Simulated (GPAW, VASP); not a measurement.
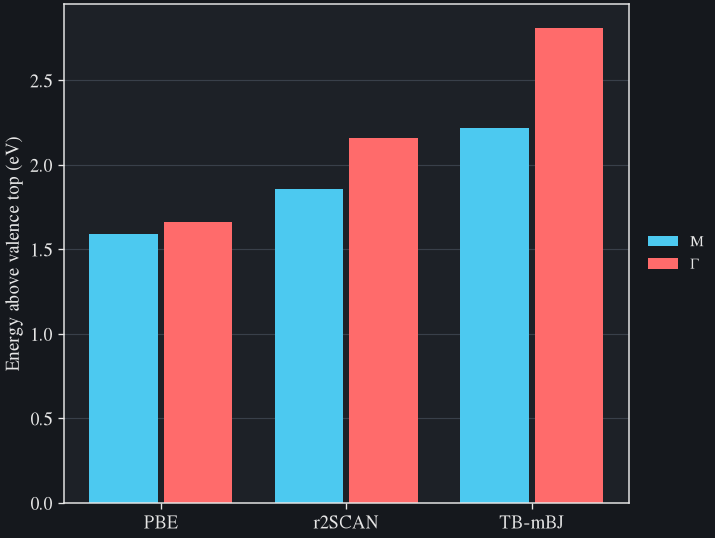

Lowest conduction level at each named k point, counted from the valence-band top at Γ, by several methods on one cell of GaS, space group P6_3/mmc (No. 194), 8 atoms in the cell; a = 3.585 Å, c = 15.500 Å (hexagonal axes). All runs are without spin-orbit coupling and carry no moments.

Q: How do the methods rank at M?

A: From low to high: PBE 1.59, r2SCAN 1.86, TB-mBJ 2.22 eV.

| method | program | M (eV) | Γ (eV) |
| --- | --- | --- | --- |
| PBE | VASP | 1.59 | 1.66 |
| r2SCAN | GPAW | 1.86 | 2.16 |
| TB-mBJ | GPAW | 2.22 | 2.81 |

Settings. PBE: PBE with TS dispersion, VASP PAW PBE potentials, release 54 (Ga_d, S), 9×9×2 k mesh in the self-consistent step, 520 eV cutoff, tetrahedron occupations (VASP 6.6.1). r2SCAN: GPAW PAW data sets (gpaw-data 1.2.1), 6×6×2 k mesh, 600 eV cutoff, Fermi-Dirac smearing of 0.05 eV (GPAW 26.7.0). TB-mBJ: GPAW PAW data sets for LDA (gpaw-data 1.2.1), 6×6×2 k mesh, 600 eV cutoff, Fermi-Dirac smearing of 0.05 eV (GPAW 26.7.0).

These are three of the 8 methods that were run on this cell. The runs come from different programs and meshes, which adds differences of its own. LDA, GGA and most meta-GGA functionals understate gaps. r2SCAN and TB-mBJ: the PAW data sets were made with another functional. r2SCAN and TB-mBJ: the potentials hold the d shell of Ga in the core, which widens gaps. TB-mBJ: this is a model potential built to give gaps, with no total energy.

Wall times: TB-mBJ single point in GPAW, 97 s on one thread of AMD EPYC 9R45 (Zen 5); r2SCAN band structure in GPAW, 6.5 min on one thread of AMD EPYC 9R45 (Zen 5). The hosts were shared, so the times are rough.
